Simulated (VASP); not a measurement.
## Single-point calculation of AlAs

- system: AlAs (F-43m, 16 atoms in the cell)
- method: Kohn-Sham DFT of a periodic cell, PBE, VASP PAW PBE potentials, recommended, no spin polarisation (VASP 6.6.1)

The structure derives from a Materials Project entry. It belongs to a series of runs on one base structure; here: the perfect crystal in a cell of 16 atoms.

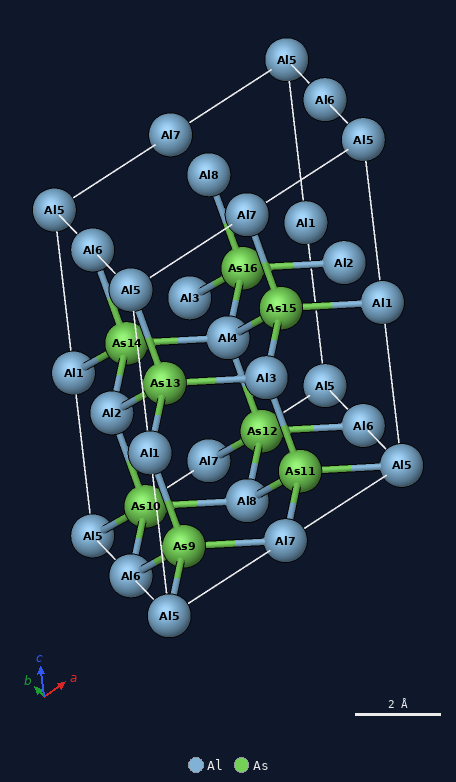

Figure 1. The input geometry (ball-and-stick view of the cell of the calculation, seen slightly off an axis; atoms are numbered from 1 in the order of the input). Near neighbours in the crystal (not all of them lie inside the picture): Al has 4 As at 2.48 Å; As has 4 Al at 2.48 Å.

### Key numbers

| quantity | value |
| --- | --- |
| outcome | converged |
| space group (tolerance 0.01 Å) | F-43m (216) |
| electrons treated | 64 |
| free energy | −59.6352 eV |
| Fermi energy | 4.019 eV |
| gap on the k-point mesh | 1.32 eV |
| pressure | 4.93 GPa |
| largest force (length of the vector) | under 0.001 eV/Å |
| hardware | 1 thread of Intel Xeon @ 2.50GHz (Skylake/Cascade Lake), 128 GiB of memory available, shared host |
| wall time | 99 s |
| peak memory | 0.43 GiB |

### Remarks

The k-point mesh may be coarse for a cell of this size, so the results may not be converged.

### INCAR
```
PREC = Accurate
ENCUT = 520
EDIFF = 1E-7
ISMEAR = 0
SIGMA = 0.01
LREAL = Auto
LASPH = True
NELM = 60
ALGO = Fast
ISIF = 2
LWAVE = False
LCHARG = False
GGA = PE
NBANDS = 46
```

### KPOINTS
```
regular mesh
0
Gamma
  1 1 1
```

### POSCAR
```
AlAs
1.0
    0.0000000000      5.7279123196     -5.7279123196
    5.7279123196      5.7279123196      0.0000000000
    5.7279123196      0.0000000000     -5.7279123196
Al As
8 8
Direct
    0.0000000000      0.0000000000      0.5000000000
    0.0000000000      0.5000000000      0.5000000000
    0.5000000000      0.0000000000      0.5000000000
    0.5000000000      0.5000000000      0.5000000000
    0.0000000000      0.0000000000      1.0000000000
    0.0000000000      0.5000000000      1.0000000000
    0.5000000000      0.0000000000      1.0000000000
    0.5000000000      0.5000000000      1.0000000000
    0.1250000000      0.1250000000      0.1250000000
    0.1250000000      0.6250000000      0.1250000000
    0.6250000000      0.1250000000      0.1250000000
    0.6250000000      0.6250000000      0.1250000000
    0.1250000000      0.1250000000      0.6250000000
    0.1250000000      0.6250000000      0.6250000000
    0.6250000000      0.1250000000      0.6250000000
    0.6250000000      0.6250000000      0.6250000000
```

Command:
```bash
cat potpaw_PBE.64/Al/POTCAR potpaw_PBE.64/As/POTCAR > POTCAR
mpirun -np 1 vasp_gam > vasp.out
```

### OSZICAR
```
N       E                     dE             d eps       ncg     rms          rms(c)
DAV:   1     0.356941058516E+03    0.35694E+03   -0.26710E+04    92   0.118E+03
DAV:   2    -0.255333077493E+02   -0.38247E+03   -0.34448E+03   136   0.188E+02
DAV:   3    -0.624066959250E+02   -0.36873E+02   -0.36191E+02   104   0.575E+01
DAV:   4    -0.632976414186E+02   -0.89095E+00   -0.88904E+00   104   0.104E+01
DAV:   5    -0.633177622966E+02   -0.20121E-01   -0.20118E-01   106   0.166E+00    0.109E+01
RMM:   6    -0.599816106026E+02    0.33362E+01   -0.51980E+00    92   0.557E+00    0.645E+00
RMM:   7    -0.595971195640E+02    0.38449E+00   -0.52692E+00    92   0.576E+00    0.260E+00
RMM:   8    -0.596750573153E+02   -0.77938E-01   -0.83978E-01    93   0.278E+00    0.111E+00
RMM:   9    -0.596307837977E+02    0.44274E-01   -0.20863E-01    96   0.126E+00    0.236E-01
RMM:  10    -0.596413558713E+02   -0.10572E-01   -0.50263E-02    98   0.667E-01    0.375E-01
RMM:  11    -0.596353789794E+02    0.59769E-02   -0.10137E-02    98   0.343E-01    0.849E-02
RMM:  12    -0.596353012242E+02    0.77755E-04   -0.54103E-03   100   0.214E-01    0.782E-02
RMM:  13    -0.596352150752E+02    0.86149E-04   -0.34366E-04   103   0.809E-02    0.301E-02
RMM:  14    -0.596352094345E+02    0.56407E-05   -0.17218E-04    99   0.436E-02    0.142E-02
RMM:  15    -0.596352115526E+02   -0.21180E-05   -0.31923E-05   111   0.189E-02    0.992E-03
RMM:  16    -0.596352122979E+02   -0.74534E-06   -0.68279E-06   119   0.782E-03    0.103E-02
RMM:  17    -0.596352151208E+02   -0.28229E-05   -0.54799E-06    98   0.568E-03    0.119E-02
RMM:  18    -0.596352231947E+02   -0.80739E-05   -0.13726E-05   116   0.839E-03    0.206E-02
RMM:  19    -0.596352126002E+02    0.10594E-04   -0.27921E-05   129   0.124E-02    0.521E-03
RMM:  20    -0.596352126946E+02   -0.94388E-07   -0.64005E-06    99   0.620E-03    0.406E-03
RMM:  21    -0.596352154622E+02   -0.27675E-05   -0.83183E-06    98   0.662E-03    0.105E-02
RMM:  22    -0.596352124235E+02    0.30386E-05   -0.45227E-06    98   0.586E-03    0.299E-03
RMM:  23    -0.596352122094E+02    0.21410E-06   -0.42857E-07    77   0.203E-03    0.238E-03
RMM:  24    -0.596352120428E+02    0.16660E-06   -0.39161E-07    74   0.152E-03    0.982E-04
RMM:  25    -0.596352120159E+02    0.26883E-07   -0.78265E-08    55   0.779E-04
   1 F= -.59635212E+02 E0= -.59635212E+02  d E =-.898696E-36
```

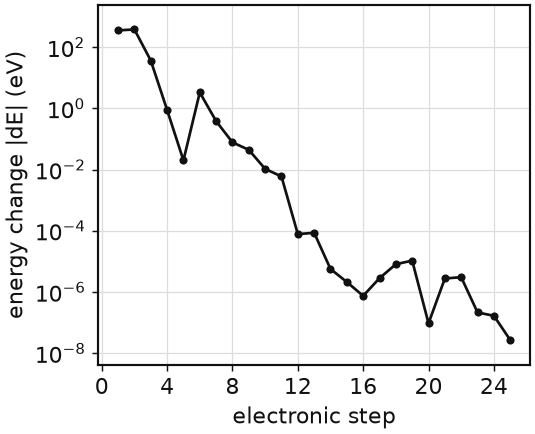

Figure 2. Convergence of the self-consistent field: energy change |dE| against the electronic step. It takes 25 electronic steps. The density is held fixed in the first few steps, and dE rises again when its update begins.

### Parts of OUTCAR
```
PREC = Accurate
   ENCUT = 520
   EDIFF = 1E-7
   ISMEAR = 0
   LREAL = Auto
   LASPH = True
   NELM = 60
   ISIF = 2
   GGA = PE

 ion  position               nearest neighbor table
   1  0.000  0.000  0.500-   9 2.48  14 2.48  15 2.48  13 2.48
   2  0.000  0.500  0.500-  10 2.48  13 2.48  16 2.48  14 2.48
   3  0.500  0.000  0.500-  11 2.48  13 2.48  16 2.48  15 2.48
   4  0.500  0.500  0.500-  12 2.48  14 2.48  15 2.48  16 2.48
   5  0.000  0.000  0.000-  10 2.48  11 2.48  13 2.48   9 2.48
   6  0.000  0.500  0.000-   9 2.48  12 2.48  14 2.48  10 2.48
   7  0.500  0.000  0.000-   9 2.48  12 2.48  15 2.48  11 2.48
   8  0.500  0.500  0.000-  10 2.48  11 2.48  16 2.48  12 2.48
   9  0.125  0.125  0.125-   1 2.48   6 2.48   7 2.48   5 2.48
  10  0.125  0.625  0.125-   2 2.48   5 2.48   8 2.48   6 2.48
  11  0.625  0.125  0.125-   3 2.48   5 2.48   8 2.48   7 2.48
  12  0.625  0.625  0.125-   4 2.48   6 2.48   7 2.48   8 2.48
  13  0.125  0.125  0.625-   2 2.48   3 2.48   5 2.48   1 2.48
  14  0.125  0.625  0.625-   1 2.48   4 2.48   6 2.48   2 2.48
  15  0.625  0.125  0.625-   1 2.48   4 2.48   7 2.48   3 2.48
  16  0.625  0.625  0.625-   2 2.48   3 2.48   8 2.48   4 2.48

  LATTYP: Found a face centered cubic cell.
 ALAT       =    11.4558246392

  Lattice vectors:

 A1 = (   0.0000000000,   5.7279123196,  -5.7279123196)
 A2 = (   5.7279123196,   5.7279123196,   0.0000000000)
 A3 = (   5.7279123196,   0.0000000000,  -5.7279123196)

Analysis of symmetry for initial positions (statically):
=====================================================================
 Subroutine PRICEL returns following result:

  LATTYP: Found a face centered cubic cell.
 ALAT       =     5.7279123196

  Lattice vectors:

 A1 = (   0.0000000000,   2.8639561598,  -2.8639561598)
 A2 = (   2.8639561598,   2.8639561598,   0.0000000000)
 A3 = (   2.8639561598,   0.0000000000,  -2.8639561598)

   8 primitive cells build up your supercell.

 Routine SETGRP: Setting up the symmetry group for a
 face centered cubic supercell.

 Subroutine GETGRP returns: Found 24 space group operations
 (whereof 24 operations were pure point group operations)
 out of a pool of 48 trial point group operations.

The static configuration has the point symmetry T_d .

Analysis of symmetry for dynamics (positions and initial velocities):
=====================================================================
 Subroutine PRICEL returns following result:

  LATTYP: Found a face centered cubic cell.
 ALAT       =     5.7279123196

  Lattice vectors:

 A1 = (   0.0000000000,   2.8639561598,  -2.8639561598)
 A2 = (   2.8639561598,   2.8639561598,   0.0000000000)
 A3 = (   2.8639561598,   0.0000000000,  -2.8639561598)

   8 primitive cells build up your supercell.

 Routine SETGRP: Setting up the symmetry group for a
 face centered cubic supercell.

 Subroutine GETGRP returns: Found 24 space group operations
 (whereof 24 operations were pure point group operations)
 out of a pool of 48 trial point group operations.

The dynamic configuration has the point symmetry T_d .

 Subroutine INISYM returns: Found 24 space group operations
 (whereof 24 operations are pure point group operations),
 and found     8 'primitive' translations

----------------------------------------------------------------------------------------

                                     Primitive cell

  volume of cell :      46.9817

  direct lattice vectors                    reciprocal lattice vectors
     0.000000000  2.863956160 -2.863956160    -0.174583678  0.174583678 -0.174583678
     2.863956160  2.863956160  0.000000000     0.174583678  0.174583678  0.174583678
     2.863956160  0.000000000 -2.863956160     0.174583678 -0.174583678 -0.174583678

  length of vectors
     4.050245643  4.050245643  4.050245643     0.302387800  0.302387800  0.302387800

  position of ions in fractional coordinates (direct lattice)
     0.000000000  0.000000000  0.000000000
     0.250000000  0.250000000  0.250000000

  ion indices of the primitive-cell ions
   primitive index   ion index
                 1           1
                 2          13

----------------------------------------------------------------------------------------

 KPOINTS: regular mesh

Automatic generation of k-mesh.
 Grid dimensions read from file:
 generate k-points for:    1    1    1

 Generating k-lattice:

  Cartesian coordinates                     Fractional coordinates (reciprocal lattice)
    -0.087291839  0.087291839 -0.087291839     1.000000000  0.000000000  0.000000000
     0.087291839  0.087291839  0.087291839     0.000000000  1.000000000  0.000000000
     0.087291839 -0.087291839 -0.087291839     0.000000000  0.000000000  1.000000000

  Length of vectors
     0.151193900  0.151193900  0.151193900

  Shift w.r.t. Gamma in fractional coordinates (k-lattice)
     0.000000000  0.000000000  0.000000000

 Subroutine IBZKPT returns following result:
 ===========================================

 Found      1 irreducible k-points:

 Following reciprocal coordinates:
            Coordinates               Weight
  0.000000  0.000000  0.000000      1.000000
   k-points           NKPTS =      1   k-points in BZ     NKDIM =      1   number of bands    NBANDS=     46
   number of dos      NEDOS =    301   number of ions     NIONS =     16
   total plane-waves  NPLWV = 216000
   dimension x,y,z NGX =    60 NGY =   60 NGZ =   60
   dimension x,y,z NGXF=   120 NGYF=  120 NGZF=  120
   ions per type =               8   8
   NGX,Y,Z   is equivalent  to a cutoff of  12.31, 12.31, 12.31 a.u.
   NGXF,Y,Z  is equivalent  to a cutoff of  24.63, 24.63, 24.63 a.u.
 SYSTEM =  unknown system
   PREC   = accura    normal or accurate (medium, high low for compatibility)
   ISTART =      0    job   : 0-new  1-cont  2-samecut
   ICHARG =      2    charge: 1-file 2-atom 10-const
   ISPIN  =      1    spin polarized calculation?
   LNONCOLLINEAR =      F non collinear calculations
   LSORBIT =      F    spin-orbit coupling
   LASPH  =      T    aspherical Exc in radial PAW
   ENCUT  =  520.0 eV  38.22 Ry    6.18 a.u.  15.06 15.06 15.06*2*pi/ulx,y,z
   NELM   =     60;   NELMIN=  2; NELMDL= -5     # of ELM steps
   EDIFF  = 0.1E-06   stopping-criterion for ELM
   LREAL  =      T    real-space projection
   EDIFFG = 0.1E-05   stopping-criterion for IOM
   NSW    =      0    number of steps for IOM
   IBRION =     -1    ionic relax: 0-MD 1-quasi-New 2-CG
   NFREE  =      0    steps in history (QN), initial steepest desc. (CG)
   ISIF   =      2    stress and relaxation
   ISYM   =      2    0-nonsym 1-usesym 2-fastsym
   POTIM  = 0.5000    time-step for ionic-motion
   TEBEG  =    0.0;   TEEND  =   0.0 temperature during run
   PSTRESS=    0.0 pullay stress
   NELECT =      64.0000    total number of electrons
   NUPDOWN=      -1.0000    fix difference up-down
   EMIN   =  10.00;   EMAX   =-10.00  energy-range for DOS
   EFERMI =   0.00;   METHOD = LEGACY
   ISMEAR =     0;   SIGMA  =   0.01  broadening in eV -4-tet -1-fermi 0-gaus
   EFERMI_NEDOS =   21; number of points for ismear=-14 and -15
   IALGO  =     68    algorithm
   IMIX   =      4    mixing-type and parameters
     AMIX     =   0.40;   BMIX     =  1.00
     AMIX_MAG =   1.60;   BMIX_MAG =  1.00
  volume/ion in A,a.u.               =      23.49       158.52
  Fermi-wavevector in a.u.,A,eV,Ry     =   0.907392  1.714723 11.202506  0.823361
  Thomas-Fermi vector in A             =   2.031194
   LORBIT       =      0    0 simple, 1 ext, 2 COOP (PROOUT), +10 PAW based schemes
   GGA     = PE    functional components
   LHFCALC =     F    Hartree Fock is set to
   AEXX    =    0.0000 exact exchange contribution
   IVDW    =     0    specifies the selected vdW correction
   LEPSILON=     F    determine dielectric tensor
   LRPA    =     F    only Hartree local field effects (RPA)
 non-spin polarized calculation
 RMM-DIIS sequential band-by-band and
 Gauss-broadening in eV      SIGMA  =   0.01
  energy-cutoff  :      520.00
  volume of cell :      375.85
 maximum number of plane-waves:      5041
   NGX = 31   NGY = 31   NGZ = 31

 number of electron      63.9999991 magnetization

 Free energy of the ion-electron system (eV)
  ---------------------------------------------------
  ext. energy  EPLUGINS =         0.00000000
  ---------------------------------------------------
  free energy    TOTEN  =       -59.63521202 eV

  energy without entropy =      -59.63521202  energy(sigma->0) =      -59.63521202

 E-fermi :   4.0190     XC(G=0):  -8.7094     alpha+bet : -9.9196

 val. band max:        3.9301370811   @ k =   0.0000   0.0000   0.0000
 cond. band min:       5.2534165535   @ k =   0.0000   0.0000   0.0000
 fundamental gap:      1.3232794725
 Fermi energy:         4.0189743852

 k-point     1 :       0.0000    0.0000    0.0000
  band No.  band energies     occupation
      1      -7.7370      2.00000
      2      -6.3372      2.00000
      3      -6.3372      2.00000
      4      -6.3372      2.00000
      5      -6.3372      2.00000
      6      -5.7868      2.00000
      7      -5.7868      2.00000
      8      -5.7868      2.00000
      9      -1.6273      2.00000
     10      -1.6273      2.00000
     11      -1.6273      2.00000
     12      -1.6273      2.00000
     13      -1.5344      2.00000
     14      -1.5344      2.00000
     15      -1.5344      2.00000
     16       1.7551      2.00000
     17       1.7551      2.00000
     18       1.7551      2.00000
     19       1.7551      2.00000
     20       1.7551      2.00000
     21       1.7551      2.00000
     22       3.0932      2.00000
     23       3.0932      2.00000
     24       3.0932      2.00000
     25       3.0932      2.00000
     26       3.0932      2.00000
     27       3.0932      2.00000
     28       3.0932      2.00000
     29       3.0932      2.00000
     30       3.9301      2.00000
     31       3.9301      2.00000
     32       3.9301      2.00000
     33       5.2534      0.00000
     34       5.2534      0.00000
     35       5.2534      0.00000
     36       5.6719      0.00000
     37       5.8085      0.00000
     38       5.8085      0.00000
     39       5.8085      0.00000
     40       5.8085      0.00000
     41       6.0655      0.00000
     42       6.0655      0.00000
     43       6.0655      0.00000
     44       7.9324      0.00000
 [bands above 44 left out]

------------------------ aborting loop because EDIFF is reached ----------------------------------------

  FORCE on cell =-STRESS in cart. coord.  units (eV):
  Direction    XX          YY          ZZ          XY          YZ          ZX
  --------------------------------------------------------------------------------------
  -------------------------------------------------------------------------------------
  Total       11.5638471     11.5638471     11.5638471      0.0000000      0.0000000     -0.0000000
  in kB       49.2939753     49.2939753     49.2939753      0.0000000      0.0000000     -0.0000000
  external PRESSURE =      49.2939753 kB  Pullay stress =       0.0000000 kB

 VOLUME and BASIS-vectors are now :
 -----------------------------------------------------------------------------
  energy-cutoff  :      520.00
  volume of cell :      375.85
      direct lattice vectors                 reciprocal lattice vectors
     0.000000000  5.727912320 -5.727912320    -0.087291839  0.087291839 -0.087291839
     5.727912320  5.727912320  0.000000000     0.087291839  0.087291839  0.087291839
     5.727912320  0.000000000 -5.727912320     0.087291839 -0.087291839 -0.087291839

 POSITION                                       TOTAL-FORCE (eV/Angst)
 -----------------------------------------------------------------------------------
      2.86396      0.00000     -2.86396        -0.000000     -0.000000      0.000000
      5.72791      2.86396     -2.86396        -0.000000      0.000000      0.000000
      2.86396      2.86396     -5.72791        -0.000000      0.000000     -0.000000
      5.72791      5.72791     -5.72791         0.000000      0.000000      0.000000
      0.00000      0.00000      0.00000         0.000000     -0.000000      0.000000
      2.86396      2.86396      0.00000        -0.000000      0.000000      0.000000
      0.00000      2.86396     -2.86396         0.000000      0.000000      0.000000
      2.86396      5.72791     -2.86396        -0.000000      0.000000     -0.000000
      1.43198      1.43198     -1.43198         0.000000     -0.000000     -0.000000
      4.29593      4.29593     -1.43198         0.000000     -0.000000     -0.000000
      1.43198      4.29593     -4.29593         0.000000     -0.000000     -0.000000
      4.29593      7.15989     -4.29593         0.000000     -0.000000     -0.000000
      4.29593      1.43198     -4.29593        -0.000000     -0.000000     -0.000000
      7.15989      4.29593     -4.29593         0.000000     -0.000000     -0.000000
      4.29593      4.29593     -7.15989         0.000000     -0.000000     -0.000000
      7.15989      7.15989     -7.15989        -0.000000     -0.000000     -0.000000
 -----------------------------------------------------------------------------------
    total drift:                               -0.000001     -0.000001      0.000001

  FREE ENERGIE OF THE ION-ELECTRON SYSTEM (eV)
  ---------------------------------------------------
  free  energy   TOTEN  =       -59.6352120159 eV

  energy  without entropy=      -59.6352120159  energy(sigma->0) =      -59.63521202
```

### CONTCAR
```
AlAs
   1.00000000000000
     0.0000000000000000    5.7279123195999997   -5.7279123195999997
     5.7279123195999997    5.7279123195999997    0.0000000000000000
     5.7279123195999997    0.0000000000000000   -5.7279123195999997
  Al              As
     8     8
Direct
     0.0000000000000000    0.0000000000000000    0.5000000000000000
     0.0000000000000000    0.5000000000000000    0.5000000000000000
     0.5000000000000000    0.0000000000000000    0.5000000000000000
     0.5000000000000000    0.5000000000000000    0.5000000000000000
     0.0000000000000000    0.0000000000000000    0.0000000000000000
     0.0000000000000000    0.5000000000000000    0.0000000000000000
     0.5000000000000000    0.0000000000000000    0.0000000000000000
     0.5000000000000000    0.5000000000000000    0.0000000000000000
     0.1250000000000000    0.1250000000000000    0.1250000000000000
     0.1250000000000000    0.6250000000000000    0.1250000000000000
     0.6250000000000000    0.1250000000000000    0.1250000000000000
     0.6250000000000000    0.6250000000000000    0.1250000000000000
     0.1250000000000000    0.1250000000000000    0.6250000000000000
     0.1250000000000000    0.6250000000000000    0.6250000000000000
     0.6250000000000000    0.1250000000000000    0.6250000000000000
     0.6250000000000000    0.6250000000000000    0.6250000000000000

  0.00000000E+00  0.00000000E+00  0.00000000E+00
  0.00000000E+00  0.00000000E+00  0.00000000E+00
  0.00000000E+00  0.00000000E+00  0.00000000E+00
  0.00000000E+00  0.00000000E+00  0.00000000E+00
  0.00000000E+00  0.00000000E+00  0.00000000E+00
  0.00000000E+00  0.00000000E+00  0.00000000E+00
  0.00000000E+00  0.00000000E+00  0.00000000E+00
  0.00000000E+00  0.00000000E+00  0.00000000E+00
  0.00000000E+00  0.00000000E+00  0.00000000E+00
  0.00000000E+00  0.00000000E+00  0.00000000E+00
  0.00000000E+00  0.00000000E+00  0.00000000E+00
  0.00000000E+00  0.00000000E+00  0.00000000E+00
  0.00000000E+00  0.00000000E+00  0.00000000E+00
  0.00000000E+00  0.00000000E+00  0.00000000E+00
  0.00000000E+00  0.00000000E+00  0.00000000E+00
  0.00000000E+00  0.00000000E+00  0.00000000E+00
```
